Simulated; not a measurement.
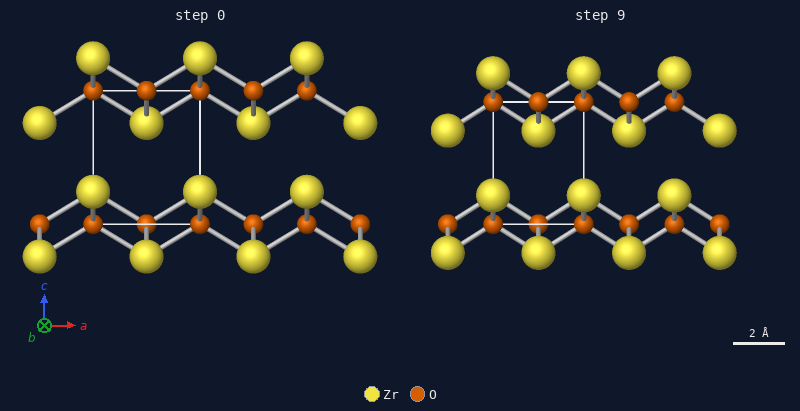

The structure of a crystal of ZrO (a generated structure, set up in P4/nmm) (coarse preliminary run) before (left) and after (right) a relaxation, at one scale.

The picture is a ball-and-stick view of the cell of the calculation, repeated 2 × 1 × 1 with one cell outlined, seen along the b axis.

Case: Sn → Zr on all its sites, cell and atoms relaxed.

Method: DFT PBEsol, scalar-relativistic, plane waves, PAW.

Input file:
```yaml
crystal:
  lattice:
    - [4.229319173, 0.0, 0.0]
    - [0.0, 4.229319173, 0.0]
    - [0.0, 0.0, 5.283108072]
  atoms:
    - { symbol: Zr, position: [0.0, 0.5, 0.2423994222] }
    - { symbol: Zr, position: [0.5, 0.0, 0.7576005778] }
    - { symbol: O, position: [0.5, 0.5, 0.0] }
    - { symbol: O, position: [0.0, 0.0, 0.0] }
basis:
  ecutwfc: 420
kpoints:
  mp_grid: { grid: [6, 6, 4] }
hamiltonian:
  xc: pbesol
scf:
  occupations: { method: gaussian, width: 0.1 }
output:
  forces: true
  stress: true
  eigenvalues: true
relax:
  adjacent_minimum: "off"
  f_tol: 0.05
  max_steps: 60
  cell: { stress_tol: 0.5 }
```

Launched with:
```bash
dft run input.yaml --threads 1 --pin off --max-ram 2560MiB --backend cpu --events-out ev --progress --plain --runs-dir out
```

Describe what moved and what it gained.

Over 7 accepted moves (9 points after the start) the energy falls by 1201 meV per atom. Largest force component: 3.7 eV/Å at the start, 0.00029 eV/Å at the end. Pressure: −29.96 GPa at the start and −0.02 GPa at the end. At 2 points the geometry stayed and the basis and grid were re-selected for the new cell (energy shift of 3.0 meV per atom at most each time). The largest moves relative to the cell, 0.035 Å, are those of Zr1 and Zr2. Zr2 goes along +c. O stays in place. The drawn cell changes as follows: a = b 4.229 → 3.587 Å (−15.2 %), c 5.283 → 4.835 Å (−8.5 %); the volume changes by −34.2 %. Near-neighbour distances that change, for instance: Zr1–Zr2 3.937 → 3.406 Å, Zr1–O3 2.472 → 2.123 Å. Among the angles between lasting bonds that change: O3–Zr1–O3 117.6° → 115.3°, Zr1–O3–Zr1 117.6° → 115.3°. The space group stays P4/nmm (No. 129). Cost: 48 s on 1 thread of Intel(R) Xeon(R) Platinum 8259CL CPU @ 2.50GHz (Skylake/Cascade Lake), with other jobs on the host, peak memory 0.44 GiB.

Limits of the set-up: without a dispersion correction the spacing of layers or molecules that only dispersion holds together is unreliable.
